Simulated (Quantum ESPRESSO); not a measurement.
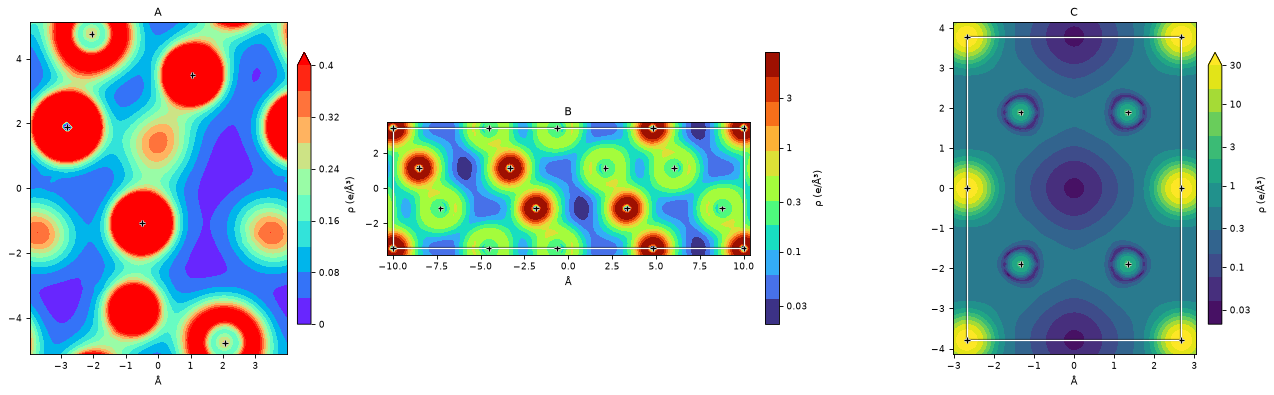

The valence charge density (pseudo) of 3 systems, each on a plane through atoms (crosses mark nuclei in the plane).

These are results of Kohn-Sham DFT of a periodic cell, PBEsol, GBRV 1.5 PBEsol in Quantum ESPRESSO 7.5, not measurements.

System 1: CoSi2, the (101) plane of the conventional cell. Space group Fm-3m; computed pressure about −5 GPa in this cell; spin-polarised, but the moments vanished.

System 2: TePt, the (110) plane of the conventional cell. Space group R-3m; not relaxed (largest force 0.4 eV/Å).

```
CELL_PARAMETERS angstrom
3.96313 0.00000 0.00000
-1.98157 3.43217 0.00000
0.00000 0.00000 19.98310
ATOMIC_POSITIONS crystal
Pt 0.00000 0.00000 0.12967
Pt 0.66667 0.33333 0.46300
Pt 0.33333 0.66667 0.79633
Pt 0.66667 0.33333 0.20367
Pt 0.33333 0.66667 0.53700
Pt 0.00000 0.00000 0.87033
Te 0.33333 0.66667 0.06867
Te 0.00000 0.00000 0.40200
Te 0.66667 0.33333 0.73533
Te 0.33333 0.66667 0.26467
Te 0.00000 0.00000 0.59800
Te 0.66667 0.33333 0.93133
```

System 3: ZnCdTe, the (011) plane of the conventional cell. Space group Cc; a cell that goes back to a database of computed crystals (as listed there, or changed since), not necessarily the ambient phase; computed pressure about −4 GPa in this cell.

```xyz
12
Lattice="7.2208 0.0000 0.0000 0.0000 7.3143 0.0000 -3.1147 0.0000 6.1157" Properties=species:S:1:pos:R:3 pbc="T T T"
Te    0.0005    2.7725    4.7604
Te    3.6109    6.4296    4.7604
Te    1.5578    4.5418    1.7026
Te    5.1682    0.8847    1.7026
Cd    0.7986    6.7434    3.5427
Cd    4.4090    3.0863    3.5427
Cd    2.3559    0.5709    0.4849
Cd    5.9663    4.2280    0.4849
Zn    1.0556    1.9558    2.3994
Zn    4.6660    5.6129    2.3994
Zn   -0.5018    5.3585    5.4573
Zn    3.1086    1.7014    5.4573
```

Match each panel to its system.

Panel A is system 3, ZnCdTe: the plane holds Te, Cd and Zn. Cd–Te (2.97 Å): ρ is about 0.26 e/Å³ halfway. Panel B is system 2, TePt: the plane holds Pt and Te. Te–Pt (2.59 Å): ρ is about 0.54 e/Å³ halfway. Panel C is system 1, CoSi2: the plane holds Co and Si. Co–Si (2.32 Å): ρ is about 0.5 e/Å³ halfway.

Cost: 3 timed runs behind this (PBEsol single point; inputs of 3 to 6 atoms) took 54 s to 4.5 min of wall time each, on 2 MPI ranks of Arm Neoverse V1 or Arm Neoverse V2. The hosts were shared with other jobs.
